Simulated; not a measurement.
The structure in question:

```
Al In N
1.0
    10.29066    0.00000    0.00000
     0.00000    5.92277    0.00000
     0.00000    0.00000    5.50021
Al In N
4 8 12
Direct
  0.00000 0.65886 0.98922
  0.00000 0.34114 0.48922
  0.50000 0.15886 0.98922
  0.50000 0.84114 0.48922
  0.16189 0.17352 0.98725
  0.33811 0.67352 0.98725
  0.33811 0.32648 0.48725
  0.16189 0.82648 0.48725
  0.66189 0.67352 0.98725
  0.83811 0.17352 0.98725
  0.83811 0.82648 0.48725
  0.66189 0.32648 0.48725
  0.15107 0.18186 0.38539
  0.34893 0.68186 0.38539
  0.34893 0.31814 0.88539
  0.15107 0.81814 0.88539
  0.00000 0.63171 0.33750
  0.00000 0.36829 0.83750
  0.65107 0.68186 0.38539
  0.84893 0.18186 0.38539
  0.84893 0.81814 0.88539
  0.65107 0.31814 0.88539
  0.50000 0.13171 0.33750
  0.50000 0.86829 0.83750
```

Characterise the structure given above.

The material is AlIn$_{2}$N$_{3}$. It belongs to space group Cmc2_1 (No. 36) and has a base-centred orthorhombic lattice. It has 24 atoms to the cell (4 Al, 8 In, 12 N). Al is linked to four N in a tetrahedral arrangement at 1.91 to 1.92 Å. Each In atom has four N in a tetrahedral arrangement at 2.18 to 2.19 Å around it. N takes two kinds of site: 8b with three In and one Al in a distorted tetrahedral arrangement (2.18 to 2.19 Å to In, 1.91 Å to Al); 4a with two Al and two In in a distorted tetrahedral arrangement (1.91 to 1.92 Å to Al, 2.19 Å to In). The bonds build a three-dimensional framework.

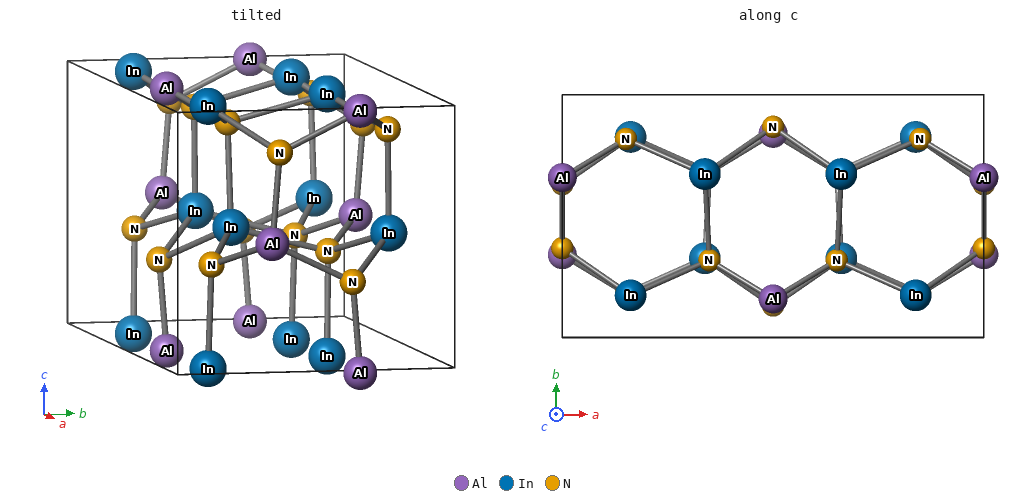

The figure gives a ball-and-stick picture of the atoms, viewed slightly off an axis and along the c axis. Lines trace the edges of the conventional unit cell.

Its origin is a structure listed in the Materials Project. Earlier steps of the study, as a rule a relaxation of our own, may have changed the cell and positions, so they can lie some per cent off the listed ones. The program was used for an electronic-structure calculation on it.

The PBE single point behind this (48 atoms in its input) took 8.7 s on 4 threads of Intel Xeon Platinum 8488C (Sapphire Rapids), with a peak memory of 1.8 GiB. Command: `dft run input.yaml --threads 4 --pin off --max-ram 10240MiB --backend cpu --events-out ev --progress --plain --runs-dir out`. The host was shared, so the time is rough. The program was a development build.
